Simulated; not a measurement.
# Calculations on OsO₂

Part 1: Relaxation

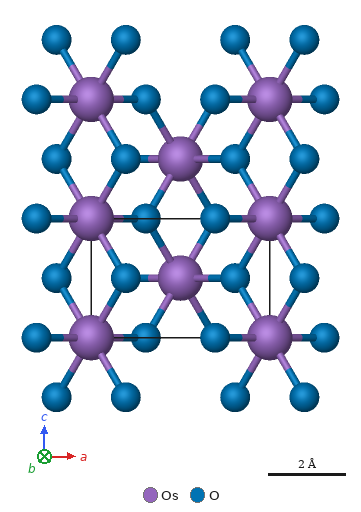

Starting structure of solid OsO₂ (set up in P4_2/mnm). A ball-and-stick model of the cell of the calculation, repeated 1 × 1 × 2 with one cell outlined, seen along the b axis.

Case: biaxial strain in the a-b plane of +4.0 %; c and atoms relaxed.

Method: DFT PBE, scalar-relativistic, plane waves, PAW.

Input
```yaml
crystal:
  lattice:
    - [4.6891725941, 0.0, 0.0]
    - [0.0, 4.6891725941, 0.0]
    - [0.0, 0.0, 3.1286304454]
  atoms:
    - { symbol: Os, position: [0.0, 0.0, 0.0] }
    - { symbol: Os, position: [0.5, 0.5, 0.5] }
    - { symbol: O, position: [0.3060974263, 0.3060974263, 0.0] }
    - { symbol: O, position: [0.1939025737, 0.8060974263, 0.5] }
    - { symbol: O, position: [0.8060974263, 0.1939025737, 0.5] }
    - { symbol: O, position: [0.6939025737, 0.6939025737, 0.0] }
basis:
  ecutwfc: 420
kpoints:
  mp_grid: { grid: [8, 8, 12] }
hamiltonian:
  xc: pbe
scf:
  occupations: { method: gaussian, width: 0.1 }
output:
  forces: true
  stress: true
  eigenvalues: true
relax:
  adjacent_minimum: "off"
  f_tol: 0.008
  max_steps: 40
  cell: { stress_tol: 0.015, fix: [a, b, gamma] }
```

Run as
```bash
dft run input.yaml --threads 1 --pin off --max-ram 2560MiB --backend cpu --events-out ev --progress --plain --runs-dir out
```

**What does the optimiser find from here?**

The largest moves relative to the cell, 0.029 Å, are those of O3, O4, O5 and O6. O6 goes along [1 1 0]. Os stays in place. The drawn cell changes as follows: a = b unchanged at 4.689 Å, c 3.129 → 3.084 Å (−1.4 %); the volume changes by −1.4 %. Some distances before and after: Os1–O3 2.030 → 2.001 Å. Bond angles that change, for instance: Os2–O3–Os2 101.2° → 99.1°, O4–Os1–O4 101.2° → 99.1°, O4–Os1–O5 78.8° → 80.9°. The space group stays P4_2/mnm (No. 136). Over 5 accepted moves (7 points after the start) the energy falls by 2.5 meV per atom. Largest force component: 0.15 eV/Å at the start, 0.00018 eV/Å at the end. The pressure goes from −10.37 to −7.11 GPa. The SCF was repeated twice at an unchanged geometry on a basis and grid sized afresh for the cell, which shifted the energy by 0.6 meV per atom at most.

History of the run:

```
step  E − E(0), meV/atom  largest force component, eV/Å  pressure, GPa  volume, Å³/atom                      note
   0                0.00                         0.1499         -10.37           11.466                          
   1               -1.98                         0.1124          -8.62           11.386                          
   2               -2.83                         0.0350          -8.30           11.353                          
   3               -3.11                         0.0008          -7.51           11.322                          
   4               -3.16                         0.0001          -7.24           11.311                          
   5               -2.53                         0.0003          -7.34           11.311  same geometry, new basis
   6               -2.58                         0.0002          -7.11           11.301                          
   7               -2.54                         0.0002          -7.11           11.301  same geometry, new basis
```

The end point in the same view:

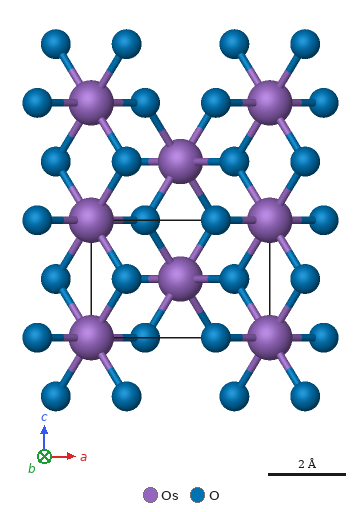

Part 2: Relaxation

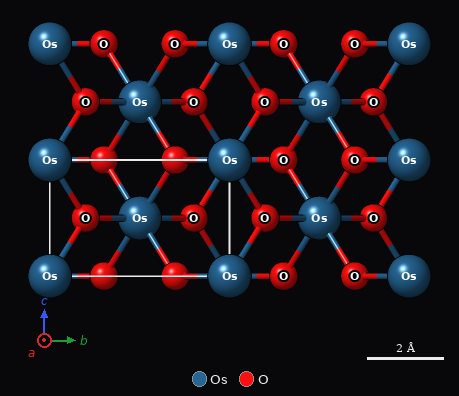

A crystal of OsO$_{2}$ (set up in P4_2/mnm), before the relaxation. Style: ball-and-stick. Shown: the cell of the calculation, repeated 1 × 2 × 2 with one cell outlined, along the a axis.

Case: biaxial strain in the a-b plane of +6.0 %; c and atoms relaxed.

Computed with an electronic-structure code, DFT PBE, scalar-relativistic, plane waves, PAW.

Input
```yaml
crystal:
  lattice:
    - [4.7793489901, 0.0, 0.0]
    - [0.0, 4.7793489901, 0.0]
    - [0.0, 0.0, 3.0901636777]
  atoms:
    - { symbol: Os, position: [0.0, 0.0, 0.0] }
    - { symbol: Os, position: [0.5, 0.5, 0.5] }
    - { symbol: O, position: [0.3016884002, 0.3016884002, 0.0] }
    - { symbol: O, position: [0.1983115998, 0.8016884002, 0.5] }
    - { symbol: O, position: [0.8016884002, 0.1983115998, 0.5] }
    - { symbol: O, position: [0.6983115998, 0.6983115998, 0.0] }
basis:
  ecutwfc: 420
kpoints:
  mp_grid: { grid: [8, 8, 12] }
hamiltonian:
  xc: pbe
scf:
  occupations: { method: gaussian, width: 0.1 }
output:
  forces: true
  stress: true
  eigenvalues: true
relax:
  adjacent_minimum: "off"
  f_tol: 0.008
  max_steps: 40
  cell: { stress_tol: 0.015, fix: [a, b, gamma] }
```

Launched with:
```bash
dft run input.yaml --threads 1 --pin off --max-ram 2560MiB --backend cpu --events-out ev --progress --plain --runs-dir out
```

> Predict the outcome.

Over 9 accepted moves (12 points after the start) the energy falls by 0.251 eV per cell of the calculation. Largest force component: 0.075 eV/Å at the start, under 0.0001 eV/Å at the end. Pressure: −15.59 GPa at the start and 1.91 GPa at the end. The SCF was repeated 3 times at an unchanged geometry on a basis and grid sized afresh for the cell, which shifted the energy by 12.3 meV per cell of the calculation at most. The largest moves relative to the cell, 0.079 Å, are those of O3, O4, O5 and O6. O3 goes along [−1 −1 0]. Os stays in place. The volume changes by −7.7 %, with a = b unchanged at 4.779 Å, c 3.090 → 2.851 Å (−7.7 %). Some distances before and after: Os1–Os1 3.090 → 2.851 Å, Os1–O3 2.039 → 1.960 Å, Os1–O4 2.045 → 2.012 Å. Bond angles that change, for instance: Os2–O3–Os2 98.1° → 90.2°, O4–Os1–O4 98.1° → 90.2°, O4–Os1–O5 81.9° → 89.8°. The space group stays P4_2/mnm (No. 136).

After the run, drawn alike:

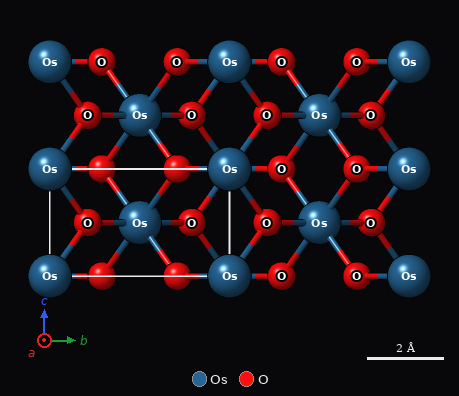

Part 3: Series

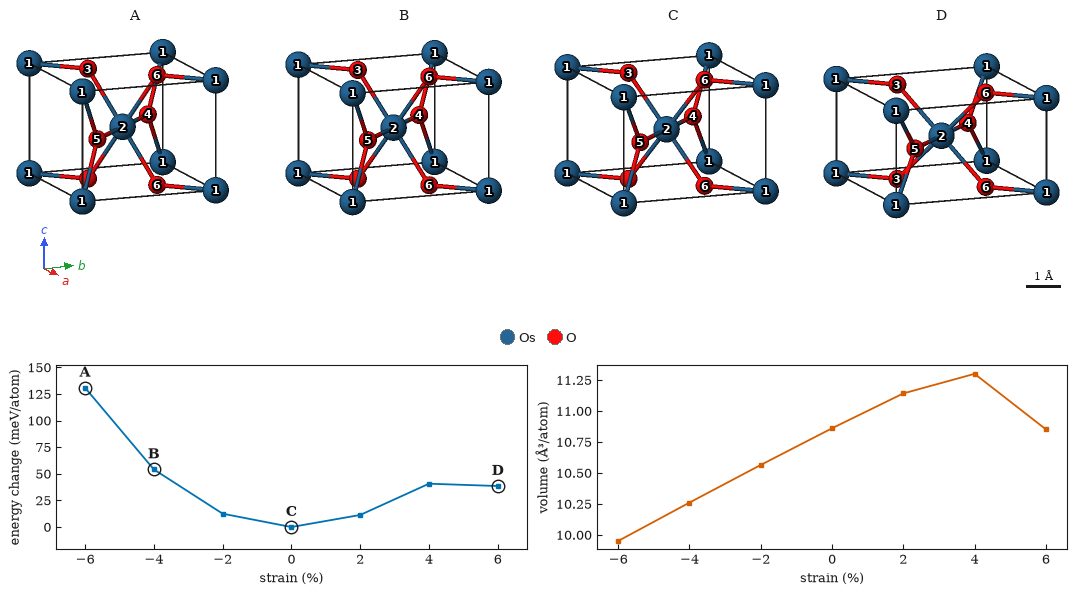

Members of a series of calculations on solid OsO₂ (set up in P4_2/mnm), marked on the first curve. Style: ball-and-stick. Shown: the cell of the calculation, slightly off an axis.

Computed with an electronic-structure code, DFT PBE, scalar-relativistic, plane waves, PAW. Set-up: plane-wave cutoff 420 eV; k-point mesh 8 × 8 × 12; occupations gaussian; smearing width 0.1 eV; no spin polarisation.

Describe the series.

Biaxial strain in the a–b plane, c and atoms relaxed. A (strain −6.0 %): energy change 131 meV/atom, volume 9.95 Å³ per atom. B (strain −4.0 %): energy change 54.2 meV/atom, volume 10.26 Å³ per atom. C (strain 0.0 %): energy change 0.0 meV/atom, volume 10.86 Å³ per atom. D (strain 6.0 %): energy change 38.6 meV/atom, volume 10.85 Å³ per atom. The rest compares A with D. The volume changes by +9.1 %, with a = b 4.238 → 4.779 Å (+12.8 %), c 3.324 → 2.851 Å (−14.2 %). Near-neighbour distances before and after: O–Os 1.885 → 1.960 Å, O–Os 2.000 → 2.012 Å.

Wall times with 6 atoms in the input, where recorded: PBE single point, 8.1 s; PBE cell relaxation (6 runs), 41 s to 2 min each. They ran on one thread of Arm Neoverse V2. This isn't a like-for-like benchmark. The hosts were shared, and the program was a development build.
